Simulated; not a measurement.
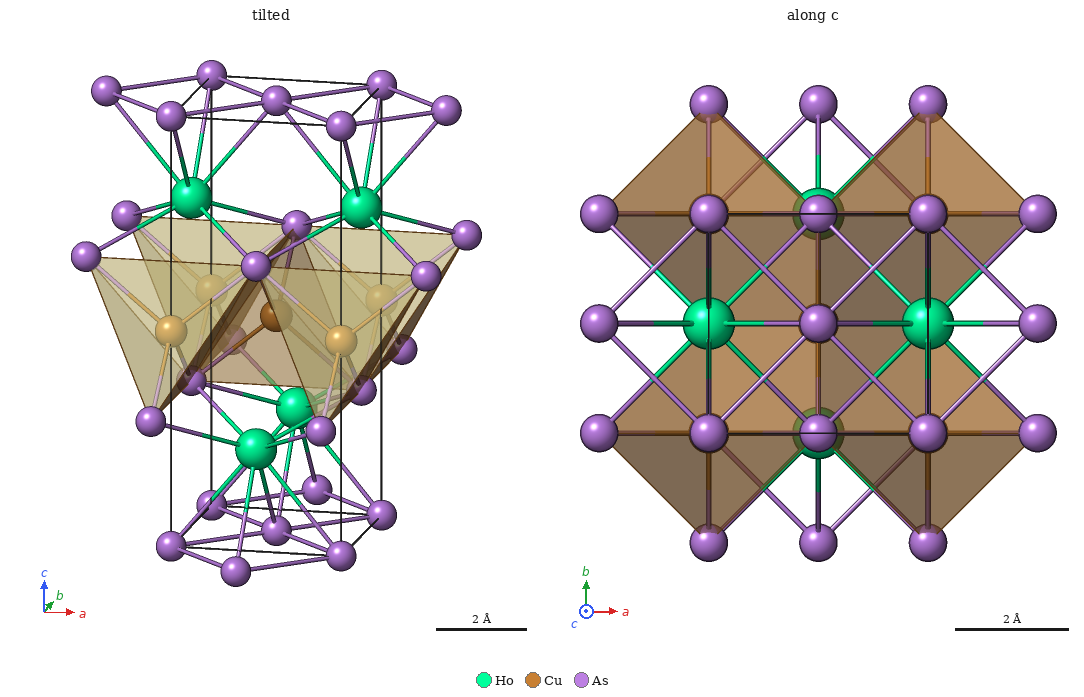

Structure drawing (polyhedral), viewed slightly off an axis and along the c axis. The wireframe shows the conventional unit cell. A few atoms beyond the faces are included. Cell: a = 3.889 Å, b = 3.889 Å, c = 9.856 Å, α = 90.00°, β = 90.00°, γ = 90.00°.

In words:

It has the composition HoCuAs2. It is primitive tetragonal, space group P4/nmm (No. 129). Cell content 2 Ho, 2 Cu, 4 As; Z = 2. The numbers of neighbours within bonding distance are Ho 8, Cu 4 and As 8. Some metal-metal contacts may not be counted.

The structure is a structure as deposited in the Crystallography Open Database, scaled to 101.6 % of the listed volume; no relaxation was done. It was run through an electronic-structure code as a DFT input.

Timing: the run behind this (8 atoms in its input) needed 3.9 min of wall time on one thread (processor not recorded). The program was a development build.
